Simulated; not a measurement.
## Field-gradient calculation, with input and output: TiTe$_{2}$

- system: TiTe$_{2}$ (P-3m1, 3 atoms in the cell)
- method: DFT, PBEsol, all-electron PAW with datasets made for the crystal, scalar-relativistic, no spin polarisation

The structure derives from an entry of the Crystallography Open Database. Its volume is 0.94 times that of the source entry. It belongs to a series of runs on one base structure; here: volume scaled by 0.94, crystal datasets. Figures and captions count atoms from 1; the log counts them from 0 in places.

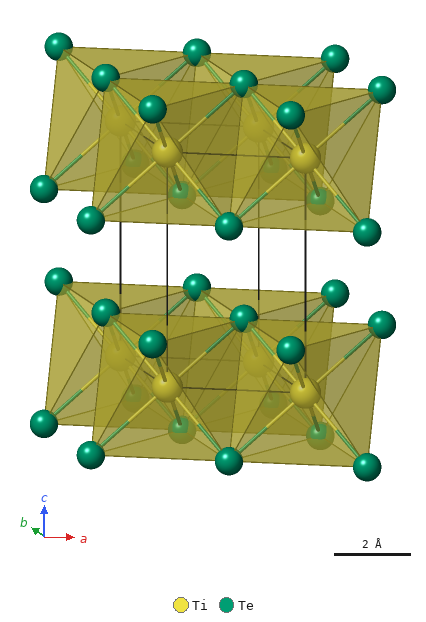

The input geometry (polyhedral view of the cell of the calculation, seen slightly off an axis; polyhedra are completed across the faces of the cell). An atom can appear more than once, as a periodic image.

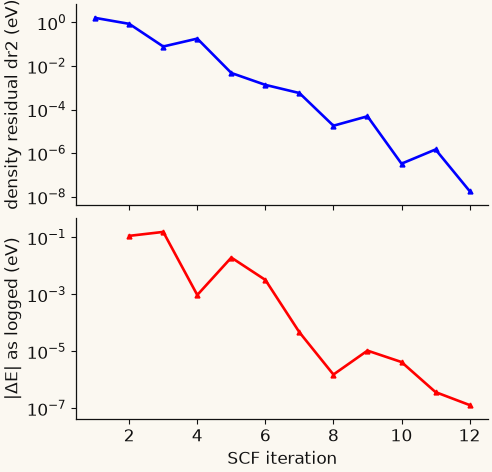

Convergence of the self-consistent field: density residual dr2 and size of the energy change against the SCF iteration. The residual falls unevenly and jumps up by a factor of two or more 3 times on the way down.

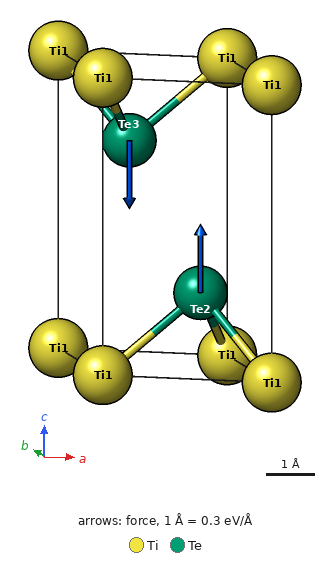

Forces on the atoms as blue arrows (ball-and-stick view of the cell of the calculation, seen slightly off an axis; atoms are numbered from 1 in the order of the input). The largest act on Te2, Te3 (0.45 eV/Å). The geometry is not a stationary point of this energy.

The input and output of the run follow.

## Input file
```yaml
crystal:
  lattice:
    - [3.6998976021, 0.0, 0.0]
    - [-1.849948801, 3.2042053148, 0.0]
    - [0.0, 0.0, 6.3653505344]
  atoms:
    - { symbol: Ti, position: [0.0, 0.0, 0.0] }
    - { symbol: Te, position: [0.6666666667, 0.3333333333, 0.2628] }
    - { symbol: Te, position: [0.3333333333, 0.6666666667, 0.7372] }
kpoints:
  mp_grid: { grid: [13, 13, 7] }
scf:
  occupations: { method: fermi_dirac, width: 0.03 }
hamiltonian:
  xc: pbesol
  pseudopotentials: { kind: all_electron, datasets: crystal }
output:
  forces: true
  stress: true
  eigenvalues: true
  efg: { contact_densities: true }
```

Command:
```bash
dft run input.yaml --threads 1 --pin off --max-ram 4096MiB --backend cpu --events-out ev --progress --plain --runs-dir out
```

## Output
```
hamiltonian.pseudopotentials.datasets: crystal makes datasets for this crystal and solves the spheres of its atoms anew in each pass: cutoff 240.0 eV, the density's 960.0 eV; recipe 62de7a89aa3b.33, for an error of 0.50 meV an atom under PBE, 1.5 meV for the cell; an energy difference from a run of another recipe may be off by several times the error for the cell, under r2SCAN by more, where some 0.1 meV an atom stays at smaller errors; Ti in spheres of 1.334 Å, 12 of its electrons in bands; Te in spheres of 1.376 Å, 16 of its electrons in bands
Te: output.efg is read without spin–orbit coupling, which moves field gradients at and beside such atoms by some per cent and up to a factor of two; PAW files take it under magnetization.noncollinear and magnetization.spin_orbit
Engine: dft, x86_64-unknown-linux-gnu
Pseudopotentials: kind: all_electron
Pseudopotential: Ti, paw, valence charge 12, recommended cutoff 240 eV (normal), crystal/all_electron/pbesol/scalar/gaussian/Ti, Koelling and Harmon's equation, gaussian nucleus
Pseudopotential: Te, paw, valence charge 16, recommended cutoff 240 eV (normal), crystal/all_electron/pbesol/scalar/gaussian/Te, Koelling and Harmon's equation, gaussian nucleus
Functional definition: PBEsol
  exchange = pbesol_x
  correlation = pbesol_c
Crystal: 3 atoms, lattice volume = 75.463 Å³
Basis set: ecut = 240 eV, 653 PW (Γ), exchange–correlation on 40×40×72 points (8 copies of the dense FFT grid, shifted against one another)
Bands: 27, of which v1, the nominal top of the filled ones, is band 22 counted from 1 (21 counted from 0)
Symmetry: 12 space group operations
Space group: P-3m1 (ITA 164), of the structure as read, at distance tolerance 4.2e-5 Å
k-points: 126 of 1183
Non-local potential: Ti, projectors of the file, l = 0: 2, l = 1: 2, l = 2: 2
Non-local potential: Te, projectors of the file, l = 0: 1, l = 1: 1, l = 2: 2
PAW form: soft (Blöchl's): semilocal exchange-correlation on the pseudo side does not see the compensation charge
PAW one-centre angular grid: Ti, 590 points (default); XC on its mesh's 1941 points in the sphere
PAW one-centre angular grid: Te, 590 points (default); XC on its mesh's 1857 points in the sphere
Initial density: superposition of atomic densities (neutral atoms: chi_scale 0, normalization atom)
Initial wavefunctions: pseudopotential atomic-orbital guess
Functional: x = pbesol(κ = 0.804, μ = 0.12345679012345678), c = pbesol(β = 0.046)
iter 1 solved again at ethr=3.71e-3 eV; its pass at ethr=1.00e-1 eV (dr2=1.63e0 eV) is discarded
SCF iter   1: F=—  HF=-392821.892617 eV  |F-HF|=—  |Δ(HF+E_count)|=         —  Δρ=2.61e-2  dr2=1.62e0  ethr=3.71e-3  ⟨swp⟩=3.0  Hψ=16238  notcnv=0
preconditioner: auto → Kerker (q_TF=auto, 2.494 Å⁻¹)  [metal: Δε(μ)=0.009 eV  Ē_g=6.620 eV  σ=0.030 eV  W_gap=0.07  n_scr=22 (ndim 8)  ℏωp=17.1 eV  f_vac=0.001  D(μ)=1.65/eV (n_scr^D=10)]
SCF iter   2: F=—  HF=-392821.778721 eV  |F-HF|=—  |Δ(HF+E_count)|=   1.14e-1  Δρ=1.76e-2  dr2=8.63e-1  ethr=3.69e-3  ⟨swp⟩=2.0  Hψ=6805  notcnv=0
iter 3 solved again at ethr=1.83e-4 eV; its pass at ethr=1.96e-3 eV (dr2=8.07e-2 eV) is discarded
SCF iter   3: F=—  HF=-392821.622084 eV  |F-HF|=—  |Δ(HF+E_count)|=   1.57e-1  Δρ=7.78e-3  dr2=7.86e-2  ethr=1.83e-4  ⟨swp⟩=2.2  Hψ=15475  notcnv=0  defer=5
SCF iter   4: F=—  HF=-392821.623037 eV  |F-HF|=—  |Δ(HF+E_count)|=   9.54e-4  Δρ=9.46e-3  dr2=1.81e-1  ethr=1.79e-4  ⟨swp⟩=3.6  Hψ=8793  notcnv=0
SCF iter   5: F=—  HF=-392821.603300 eV  |F-HF|=—  |Δ(HF+E_count)|=   1.97e-2  Δρ=1.89e-3  dr2=4.78e-3  ethr=1.79e-4  ⟨swp⟩=3.4  Hψ=7815  notcnv=0
SCF iter   6: F=—  HF=-392821.606526 eV  |F-HF|=—  |Δ(HF+E_count)|=   3.23e-3  Δρ=9.33e-4  dr2=1.36e-3  ethr=1.09e-5  ⟨swp⟩=3.0  Hψ=8385  notcnv=0
SCF iter   7: F=—  HF=-392821.606573 eV  |F-HF|=—  |Δ(HF+E_count)|=   4.68e-5  Δρ=6.37e-4  dr2=5.74e-4  ethr=3.08e-6  ⟨swp⟩=2.3  Hψ=6246  notcnv=0
SCF iter   8: F=—  HF=-392821.606574 eV  |F-HF|=—  |Δ(HF+E_count)|=   1.53e-6  Δρ=1.16e-4  dr2=1.81e-5  ethr=1.30e-6  ⟨swp⟩=3.0  Hψ=7050  notcnv=0
SCF iter   9: F=—  HF=-392821.606585 eV  |F-HF|=—  |Δ(HF+E_count)|=   1.06e-5  Δρ=1.84e-4  dr2=4.91e-5  ethr=4.12e-8  ⟨swp⟩=3.4  Hψ=7186  notcnv=0
SCF iter  10: F=—  HF=-392821.606580 eV  |F-HF|=—  |Δ(HF+E_count)|=   4.21e-6  Δρ=1.65e-5  dr2=3.28e-7  ethr=4.12e-8  ⟨swp⟩=3.0  Hψ=6399  notcnv=0
SCF iter  11: F=—  HF=-392821.606581 eV  |F-HF|=—  |Δ(HF+E_count)|=   3.70e-7  Δρ=3.20e-5  dr2=1.47e-6  ethr=7.46e-10  ⟨swp⟩=4.0  Hψ=8053  notcnv=0
SCF iter  12: F=-392821.606581 eV  HF=-392821.606581 eV  |F-HF|=3.73e-9  |Δ(HF+E_count)|=   1.30e-7  Δρ=4.22e-6  dr2=1.82e-8  ethr=7.46e-10  ⟨swp⟩=3.4  Hψ=6897  notcnv=0
SCF 1 converged in 12 iterations: F = -392821.606572 eV  dr2 = 1.82e-8
  Residual-converged pass: ⟨swp⟩=3.9  Hψ=8664  notcnv=0  max |occ|·‖R‖ = 6.4e-6 eV (tolerance 6.5e-6 eV)  dr2=1.92e-8  dr2_onsite=9.68e-9  max |Δocc| = 6.1e-10
  greatest PAW one-centre occupation: 0.999 electrons in one spin orbital (limit 2), on the Ti atom at site 0 (counted from 0), in its partial waves of l = 0
SCF converged after 12 iterations
Free energy (F): -392821.606572 eV
Harris-Foulkes:  -392821.606572 eV  (|F-HF|=3.73e-9)
Internal energy: -392821.602509 eV  (E = F + TS)
E sigma→0 (E₀):  -392821.604541 eV
Entropy (-TS):   -0.004063 eV (-1.354 meV/atom)
Past the cutoff: the bands carry plane waves up to 1.75 times it, of which those up to 1.5 times it add -0.000485 eV an atom, each by itself; the spheres take 0.000603 eV an atom off the energy for waves past 1.75 times it
By the cutoff:   a pressure is off by up to 0.009 GPa (1.2 times the spheres' own share and the shells' term, over an atom's volume, and 0.004 GPa: a bound that held against runs at twice the plane waves)
Past the cutoffs: a stress includes 0.0023 GPa for waves and charges beyond them, in addition to the slope of what the spheres take
In the spheres:  the bands' charges fall short by 3.1e-6 e at most (sound up to 1e-3)
Fermi energy:    13.013615 eV
--- Per-component energies (eV) ---
  E_band       = -548.629079
  E_kinetic    = 324.612666
  E_local      = -3457.363510  (includes V_loc(G=0)·N_el)
  E_nonlocal   = -159.492675
  E_hartree    = 1670.023658
  E_xc         = -198.701753
  E_vxc        = -255.505385  (∫ρ·V_xc dr)
  E_paw        = -397485.873876  (= ΣΔE_a)
  E_vpaw       = -11249.362153  (= ΣTr[D̂ρ^β])
  E_ewald      = -4423.236528
  E_smearing   = -0.004063  (= −TS)
  E_closure    = 10908.429509  (closes the sum)
  Σ components = -392821.606572   (vs F -392821.606572, Δ=0.00e0)
  The terms above E_closure are by the made datasets' own strengths, without shells solved beside the bands.
--- Forces (eV/Å), atoms counted from 1 ---
  atom   1  Ti    -0.00000000    -0.00000000     0.00000000
  atom   2  Te     0.00000000    -0.00000000     0.44640987
  atom   3  Te    -0.00000000     0.00000000    -0.44640987
  max |Σ_I F_I| component: 5.55e-17 eV/Å
--- Stress (GPa, compression-positive) ---
        1.431087      -0.000000       0.000000
       -0.000000       1.431087      -0.000000
        0.000000      -0.000000       2.996055
  P = ⅓ Tr σ = 1.9527 GPa (19.527 kbar)
--- PAW observables at the nuclei: V_zz in 10²¹ V/m², potentials from the cell's mean, atoms counted from 1 ---
  atom   1  Ti V_zz =    -3.079605   η = 0.0000   by run symmetry: allowed
            electrostatic potential = -2528.162456 V   contact ρ = 56683.495311 e/Å³
  atom   2  Te V_zz =    -6.244714   η = 0.0000   by run symmetry: allowed
            electrostatic potential = -8648.072538 V   contact ρ = 1466482.554472 e/Å³
  atom   3  Te V_zz =    -6.244714   η = 0.0000   by run symmetry: allowed
            electrostatic potential = -8648.072538 V   contact ρ = 1466482.554472 e/Å³
--- Band table (eV; the first three rows and the last of 126) ---
  k-point 0: bands = ["-44.0657", "-23.5222", "-23.5222", "-23.5168", "-23.5168", "-23.4961", "-23.4961", "-23.4938", "-23.4938", "-23.4886", "-23.4861", "-20.4335", "-20.4335", "-20.4189", "0.2083", "1.9117", "7.4122", "11.2377", "11.2377", "13.3136", "13.4099", "13.4099", "13.7183", "14.2507"]
  k-point 1: bands = ["-44.0657", "-23.5230", "-23.5230", "-23.5161", "-23.5161", "-23.4959", "-23.4959", "-23.4938", "-23.4938", "-23.4885", "-23.4862", "-20.4335", "-20.4335", "-20.4189", "0.2674", "1.7873", "7.6563", "11.2516", "11.2516", "12.6993", "13.4071", "13.4071", "13.9525", "14.1763"]
  k-point 2: bands = ["-44.0657", "-23.5244", "-23.5244", "-23.5149", "-23.5149", "-23.4956", "-23.4956", "-23.4940", "-23.4940", "-23.4881", "-23.4865", "-20.4335", "-20.4335", "-20.4190", "0.4393", "1.4800", "8.3169", "11.2840", "11.2840", "11.6407", "13.4012", "13.4012", "14.0234", "14.0234"]
  k-point 125: bands = ["-44.0614", "-23.5252", "-23.5164", "-23.5153", "-23.5094", "-23.4970", "-23.4964", "-23.4947", "-23.4930", "-23.4797", "-23.4795", "-20.4818", "-20.4714", "-20.3892", "2.4628", "2.5293", "8.5297", "8.5977", "9.2432", "9.7237", "11.1465", "11.2773", "13.9338", "14.0135"]
```

## Results in brief

- outcome: converged
- space group (tolerance 0.01 Å): P-3m1 (164)
- electrons in bands: 44
- free energy: −392821.6066 eV
- Fermi energy: 13.014 eV
- pressure: 1.95 GPa
- field gradient V_zz (10²¹ V/m²): Ti −3.08, Te −6.24, Te −6.24
- largest force (length of the vector): 0.446 eV/Å
- hardware: 1 thread of AMD EPYC (Zen 3), 32 GiB of memory available, shared host
- wall time: 61 s
- peak memory: 0.89 GiB

## Remarks

The program warns: the field gradients leave out spin–orbit coupling.
